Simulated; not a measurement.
## Two runs on Ni

System: Ni (Im-3m, 2 atoms in the cell).
Method of run A: DFT, LDA, plane waves, PAW, no spin polarisation.

The structure derives from a Materials Project entry. Text and figures count atoms from 1; the logs count them from 0 in places.

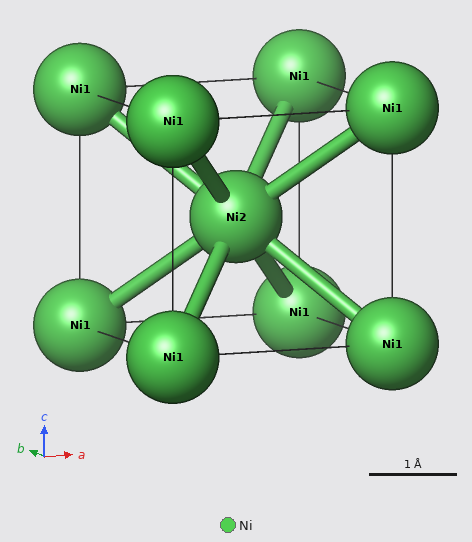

**Figure 1.** The structure as given in the input (ball-and-stick view of the cell of the calculation, set on other vectors, seen slightly off an axis; atoms are numbered from 1 in the order of the input).

Input, run A:
```yaml
crystal:
  lattice:
    - [0.0, 2.76743094, 0.0]
    - [0.0, 0.0, 2.76743094]
    - [2.76743094, 0.0, 0.0]
  atoms:
    - { symbol: Ni, position: [0.0, 0.0, 0.0] }
    - { symbol: Ni, position: [0.5, 0.5, 0.5] }
kpoints:
  mp_grid: { grid: [11, 11, 11] }
scf:
  occupations: { method: fermi_dirac, width: 0.01 }
  lower_state_search: "off"
  mixing: { preconditioner: ldos }
hamiltonian:
  xc: lda
  pseudopotentials: { kind: paw }
output:
  forces: true
  stress: true
  eigenvalues: true
```

Command:
```bash
dft run input.yaml --threads 1 --pin off --max-ram 3072MiB --backend cpu --events-out ev --progress --plain --runs-dir out
```

Hardware: 1 thread of AMD EPYC (Zen 3), 16 GiB of memory available, shared host.

Output, shortened to warnings, some set-up lines, iterations and results (run A):
```
Basis set: ecut = 420 eV, 437 PW (Γ)
Symmetry: 96 space group operations
k-points: 56 of 1331
Initial density: superposition of atomic densities (neutral atoms: chi_scale 0, normalization atom), corrected by the library's trained network
[...]
SCF iter   1: F=—  HF=-11546.508647 eV  |F-HF|=—  |Δ(HF+E_count)|=         —  Δρ=2.80e-2  dr2=7.50e-2  ethr=1.77e-3  ⟨swp⟩=4.8  Hψ=4739  notcnv=0
SCF iter   2: F=—  HF=-11546.660468 eV  |F-HF|=—  |Δ(HF+E_count)|=   1.52e-1  Δρ=8.28e-2  dr2=7.68e-1  ethr=2.08e-4  ⟨swp⟩=3.0  Hψ=3132  notcnv=0  defer=1  recentre
SCF iter   3: F=—  HF=-11546.494392 eV  |F-HF|=—  |Δ(HF+E_count)|=   1.66e-1  Δρ=4.79e-3  dr2=1.90e-3  ethr=2.08e-4  ⟨swp⟩=3.0  Hψ=2822  notcnv=0  defer=1
SCF iter   4: F=—  HF=-11546.494081 eV  |F-HF|=—  |Δ(HF+E_count)|=   3.11e-4  Δρ=3.17e-4  dr2=7.86e-6  ethr=5.29e-6  ⟨swp⟩=2.5  Hψ=2223  notcnv=0  defer=1
SCF iter   5: F=—  HF=-11546.494082 eV  |F-HF|=—  |Δ(HF+E_count)|=   1.03e-6  Δρ=5.07e-5  dr2=9.90e-8  ethr=2.18e-8  ⟨swp⟩=2.1  Hψ=2228  notcnv=0  defer=1
SCF iter   6: F=-11546.494082 eV  HF=-11546.494082 eV  |F-HF|=6.46e-10  |Δ(HF+E_count)|=   3.46e-8  Δρ=2.58e-6  dr2=6.32e-10  ethr=2.75e-10  ⟨swp⟩=5.4  Hψ=5109  notcnv=0
SCF 1 converged in 6 iterations: F = -11546.494082 eV  dr2 = 6.32e-10
SCF converged after 6 iterations
Free energy (F): -11546.494082 eV
Harris-Foulkes:  -11546.494082 eV  (|F-HF|=6.46e-10)
Internal energy: -11546.492419 eV  (E = F + TS)
E sigma→0 (E₀):  -11546.493251 eV
Entropy (-TS):   -0.001663 eV (-0.831 meV/atom)
Fermi energy:    18.111687 eV
--- Per-component energies (eV) ---
  E_band       = -554.661730
  E_kinetic    = 567.323957
  E_local      = -6793.909075  (includes V_loc(G=0)·N_el)
  E_nonlocal   = 1277.848254
  E_hartree    = 2832.490655
  E_xc         = -169.506305
  E_vxc        = -219.435271  (∫ρ·V_xc dr)
  E_paw        = -3126.392206  (= ΣΔE_a)
  E_vpaw       = -1051.469917  (= ΣTr[D̂ρ^β])
  E_aug_tail   = 0.001137  (compensation charges beyond the density's cutoff)
  E_ewald      = -6135.217077
  E_core_change = 0.868241  (= ΣΔE_core)
  E_smearing   = -0.001663  (= −TS)
  E_closure    = 0.000000  (closes the sum)
  Σ components = -11546.494082   (vs F -11546.494082, Δ=0.00e0)
--- Forces (eV/Å), atoms counted from 1 ---
  atom   1  Ni     0.00000000    -0.00000000    -0.00000000
  atom   2  Ni     0.00000000    -0.00000000    -0.00000000
  max |Σ_I F_I| component: 6.47e-29 eV/Å
--- Stress (GPa, compression-positive) ---
      -12.233969      -0.000000       0.000000
       -0.000000     -12.233969       0.000000
        0.000000       0.000000     -12.233969
  P = ⅓ Tr σ = -12.2340 GPa (-122.340 kbar)
```

The input of run B differs as follows (lines with − go, lines with + come):
```diff
-  occupations: { method: fermi_dirac, width: 0.01 }
+  occupations: { method: fermi_dirac, width: 0.05 }
-  mixing: { preconditioner: ldos }
```

Predict how the results change.

The energy of run B (smearing taken to zero) is 0.08 meV per atom lower, which comes mainly from the change of smearing; a solver setting shouldn't move a converged energy. The pressure goes from −12.23 to −12.05 GPa. The free energy holds the term −TS of the smearing, so it falls as the width grows. The number of SCF iterations is the same.

Output, shortened to warnings, some set-up lines, iterations and results (run B):
```
Basis set: ecut = 420 eV, 437 PW (Γ)
Symmetry: 96 space group operations
k-points: 56 of 1331
Initial density: superposition of atomic densities (neutral atoms: chi_scale 0, normalization atom), corrected by the library's trained network
[...]
SCF iter   1: F=—  HF=-11546.524137 eV  |F-HF|=—  |Δ(HF+E_count)|=         —  Δρ=2.75e-2  dr2=7.23e-2  ethr=1.77e-3  ⟨swp⟩=4.8  Hψ=4540  notcnv=0
SCF iter   2: F=—  HF=-11546.511144 eV  |F-HF|=—  |Δ(HF+E_count)|=   1.30e-2  Δρ=9.51e-3  dr2=8.52e-3  ethr=2.01e-4  ⟨swp⟩=2.8  Hψ=2375  notcnv=0
SCF iter   3: F=—  HF=-11546.509904 eV  |F-HF|=—  |Δ(HF+E_count)|=   1.24e-3  Δρ=9.11e-4  dr2=5.42e-5  ethr=2.37e-5  ⟨swp⟩=2.1  Hψ=1893  notcnv=0
SCF iter   4: F=—  HF=-11546.509866 eV  |F-HF|=—  |Δ(HF+E_count)|=   3.80e-5  Δρ=9.77e-5  dr2=5.29e-7  ethr=1.51e-7  ⟨swp⟩=2.1  Hψ=2235  notcnv=0
SCF iter   5: F=-11546.509866 eV  HF=-11546.509866 eV  |F-HF|=5.03e-8  |Δ(HF+E_count)|=   1.66e-7  Δρ=2.64e-5  dr2=9.18e-8  ethr=1.47e-9  ⟨swp⟩=2.4  Hψ=2268  notcnv=0
SCF iter   6: F=-11546.509866 eV  HF=-11546.509866 eV  |F-HF|=4.37e-11  |Δ(HF+E_count)|=   8.75e-9  Δρ=1.07e-6  dr2=1.41e-10  ethr=2.55e-10  ⟨swp⟩=3.4  Hψ=4997  notcnv=0
SCF 1 converged in 6 iterations: F = -11546.509866 eV  dr2 = 1.41e-10
SCF converged after 6 iterations
Free energy (F): -11546.509866 eV
Harris-Foulkes:  -11546.509866 eV  (|F-HF|=4.37e-11)
Internal energy: -11546.476971 eV  (E = F + TS)
E sigma→0 (E₀):  -11546.493419 eV
Entropy (-TS):   -0.032896 eV (-16.448 meV/atom)
Fermi energy:    18.118042 eV
--- Per-component energies (eV) ---
  E_band       = -554.600941
  E_kinetic    = 567.324041
  E_local      = -6793.968174  (includes V_loc(G=0)·N_el)
  E_nonlocal   = 1277.885782
  E_hartree    = 2832.537648
  E_xc         = -169.503806
  E_vxc        = -219.432008  (∫ρ·V_xc dr)
  E_paw        = -3126.404762  (= ΣΔE_a)
  E_vpaw       = -1051.488287  (= ΣTr[D̂ρ^β])
  E_aug_tail   = 0.001136  (compensation charges beyond the density's cutoff)
  E_ewald      = -6135.217077
  E_core_change = 0.868241  (= ΣΔE_core)
  E_smearing   = -0.032896  (= −TS)
  E_closure    = 0.000000  (closes the sum)
  Σ components = -11546.509866   (vs F -11546.509866, Δ=0.00e0)
--- Forces (eV/Å), atoms counted from 1 ---
  atom   1  Ni     0.00000000    -0.00000000     0.00000000
  atom   2  Ni     0.00000000    -0.00000000     0.00000000
  max |Σ_I F_I| component: 6.40e-29 eV/Å
--- Stress (GPa, compression-positive) ---
      -12.046714      -0.000000       0.000000
       -0.000000     -12.046714       0.000000
        0.000000       0.000000     -12.046714
  P = ⅓ Tr σ = -12.0467 GPa (-120.467 kbar)
```

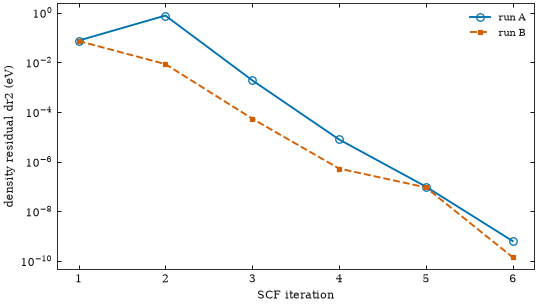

**Figure 2.** Convergence of the two runs: density residual dr2 against the SCF iteration. Run A takes 6 iterations in all, and run B takes 6.

The two runs side by side:

```tsv
quantity	run A	run B
outcome	converged	converged
free energy per atom (eV)	−5773.2470	−5773.2549
energy per atom, smearing taken to zero (eV)	−5773.2466	−5773.2467
pressure (GPa)	−12.23	−12.05
largest force (eV/Å)	0.000	0.000
SCF iterations	6	6
irreducible k-points	56	56
plane waves at Γ	437	437
wall time (shared host)	2 s	2.2 s
```

For both runs: The run has no spin polarisation, so a magnetic state may lie lower. For run A: The cell is under a tension of 12.2 GPa at this level, so it is not at its volume of zero pressure. For run B: The cell is under a tension of 12.0 GPa at this level, so it is not at its volume of zero pressure.
